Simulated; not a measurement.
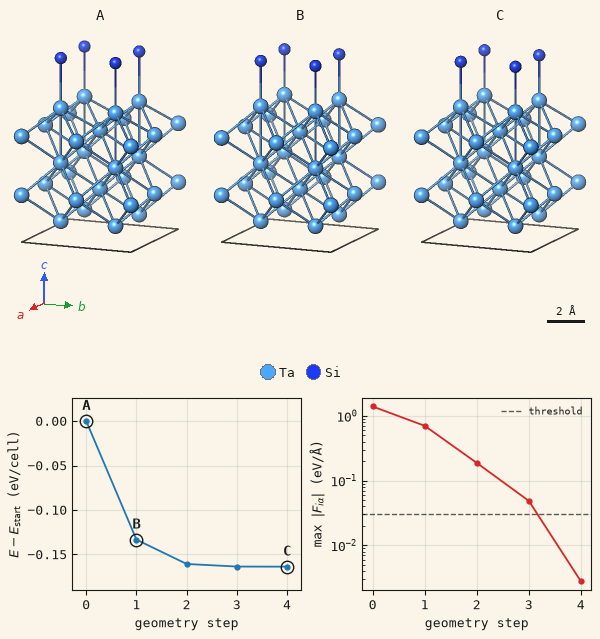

Frames of a constrained relaxation of a slab of composition Ta₅Si (cut from the Im-3m phase), marked on the history of the run. A ball-and-stick model of the 2 × 2 repeat of the cell, outlined in the plane, without the vacuum, seen slightly off an axis.

Case: Si put at a top Ta site. The slab is the (1 0 0) face of Ta with Si on it. 2 atoms are held fixed.

Method: DFT PBEsol, scalar-relativistic, plane waves, PAW.

Input
```yaml
crystal:
  lattice:
    - [3.2805195246, 0.0, 0.0]
    - [0.0, 3.2805195246, 0.0]
    - [0.0, 0.0, 25.5610390493]
  atoms:
    - { symbol: Ta, position: [0.5, 0.5, 0.3325373427] }
    - { symbol: Ta, position: [0.0, 0.0, 0.3967076512] }
    - { symbol: Ta, position: [0.5, 0.5, 0.4611411122] }
    - { symbol: Ta, position: [0.0, 0.0, 0.5263369554] }
    - { symbol: Ta, position: [0.5, 0.5, 0.5815099114] }
    - { symbol: Si, position: [0.5, 0.5, 0.6918340651] }
basis:
  ecutwfc: 420
kpoints:
  mp_grid: { grid: [9, 9, 1] }
hamiltonian:
  xc: pbesol
scf:
  occupations: { method: gaussian, width: 0.1 }
output:
  forces: true
  eigenvalues: true
  write_density: true
  write_potential: true
  elf: true
  volumetric_format: npy
relax:
  adjacent_minimum: "off"
  f_tol: 0.03
  max_steps: 70
  constraints: [{ sites: [0, 1] }]
efield:
  axis: 3
  dipole_correction: true
  ramp_width: 0.04
```

Launched with:
```bash
dft run input.yaml --threads 1 --pin off --max-ram 2560MiB --backend cpu --events-out ev --progress --plain --runs-dir out
```

Describe the path.

Answer. The atom that moves furthest is Si6 (0.21 Å along the normal (−c)). By element the largest moves are Si 0.21 Å, Ta 0.06 Å. The lattice vectors keep their values. Some distances before and after: Ta5–Si6 2.820 → 2.551 Å, Ta3–Ta5 3.077 → 3.149 Å, Ta4–Ta5 2.715 → 2.765 Å, Ta2–Ta4 3.313 → 3.276 Å. Bond angles that change, for instance: Ta4–Ta5–Ta4 117.4° → 114.0°. Over 4 geometry steps the energy falls by 0.164 eV per cell of the calculation. The largest force component left free by the constraints goes from 1.4 to 0.0028 eV/Å. From step 0 to 1: Si6 moves most (0.16 Å), energy −0.133 eV per cell of the calculation. From step 1 to 4: Si6 moves most (0.05 Å), energy −30.4 meV per cell of the calculation.

Limits of the set-up: the periodic images lie only 3.3 Å apart, so the values are limited by the cell's size.

Cost: the PBEsol relaxation behind this (6 atoms in its input) took 79 s of wall time on one thread of Arm Neoverse V2, with a peak memory of 0.49 GiB. The host was shared with other jobs. The program was a development build.
